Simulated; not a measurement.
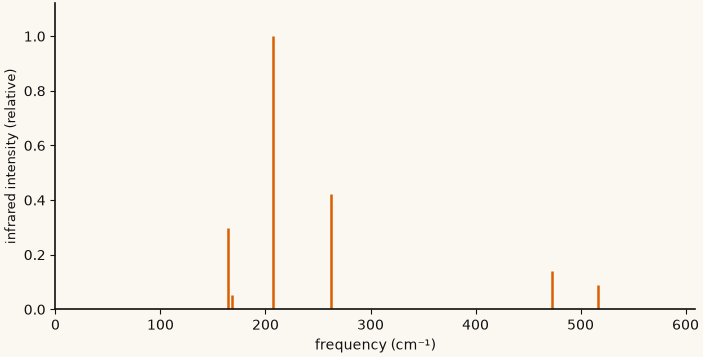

The figure shows the infrared spectrum of the zone-centre phonons. The spectrum is scaled to its strongest line. These are zero-field (TO) frequencies; inactive modes don't show.

Calculation: perturbation theory at the zone centre of a relaxed insulator, optical modes (intensities summed over a level), dielectric tensors and Born charges, a negative frequency is imaginary, spin-unpolarised plane waves. Level: PBEsol.

### For which of these solids was it computed?
A. Na₂S, Fm-3m (No. 225), 22.9 Å³/atom
B. ZnSiAs₂, I-42d (No. 122), 21.3 Å³/atom
C. BaTiO₃, R3m (No. 160), 12.7 Å³/atom
D. Be₂C, Fm-3m (No. 225), 6.7 Å³/atom

C, BaTiO₃: strongest line at 206.9, highest clear line at 517.1 cm⁻¹. The others give: ZnSiAs₂, strongest line at 389.5, highest clear line at 389.5 cm⁻¹; Be₂C, strongest line at 653.5, highest clear line at 653.5 cm⁻¹; Na₂S, strongest line at 205.1, highest clear line at 205.1 cm⁻¹.

For Be₂C, limits of the calculation: response not fully shown to be converged on the k mesh.

For ZnSiAs₂, limits of the calculation: response not fully shown to be converged on the k mesh.

Run times: 4 timed runs behind this (PBEsol phonon) took 7.2 s to 15 min of wall time each, on 2 threads of AMD EPYC 7R13 (Zen 3). Launch command of the longest: `dft run input.yaml --threads 2 --pin off --max-ram 20275MiB --backend cpu --events-out ev --progress --plain --runs-dir out`. The hosts were shared with other jobs. The program was a development build.
